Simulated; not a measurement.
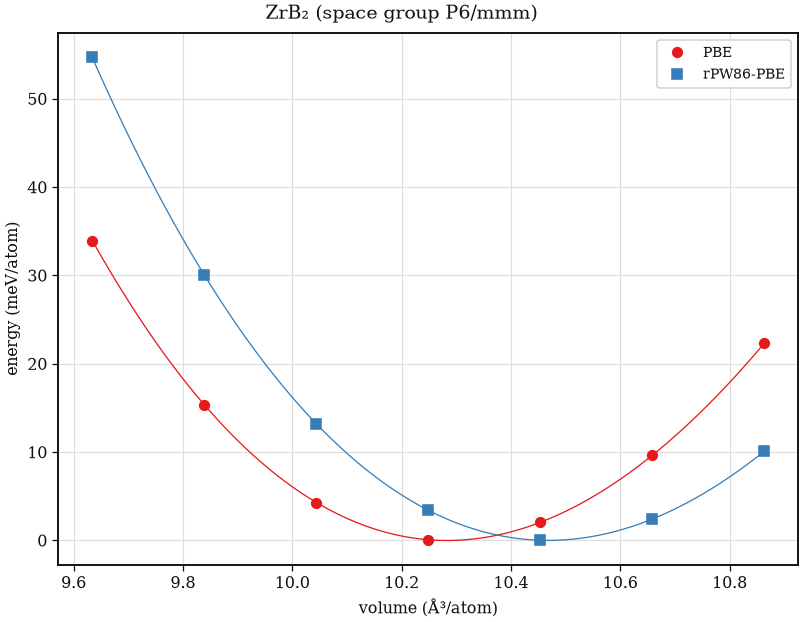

The picture above shows the energy against volume, with one curve for each functional, for ZrB₂ (space group P6/mmm).

Calculation: plane-wave DFT, no spin polarisation; energies at scaled volumes of the given cell, shape and fractions fixed, counted from the fit's minimum, third-order Birch-Murnaghan fit. All runs: no spin polarisation.

| setting | value |
| --- | --- |
| k mesh | 10×10×8 |
| potentials | built-in PAW |
| wave cutoff | 420 eV |
| density cutoff | 1680 eV |

Settings that differ: PBE: occupations Fermi–Dirac, smearing width 0.05 eV; rPW86-PBE: occupations Gaussian, smearing width 0.1 eV.

Order the curves by fitted equilibrium volume, smallest first.

Answer. PBE 10.283, rPW86-PBE 10.468 Å³/atom.

Order the curves by fitted bulk modulus, smallest first.

Answer. rPW86-PBE 230.1, PBE 239.0 GPa.

Keep in mind: the functional was run on potentials made for another functional (rPW86-PBE); the atomic fractions, and in a volume scan the shape, are frozen while scaling, which makes layered, chain and framework solids too stiff.

Time and hardware: 16 timed runs behind this (inputs of 3 atoms) took 0.96 to 11 s of wall time each (median 1.4 s), on 1 to 2 threads of Arm Neoverse V2 or Intel Xeon at 2.3 GHz. The hosts were shared with other jobs. The program was a development build.
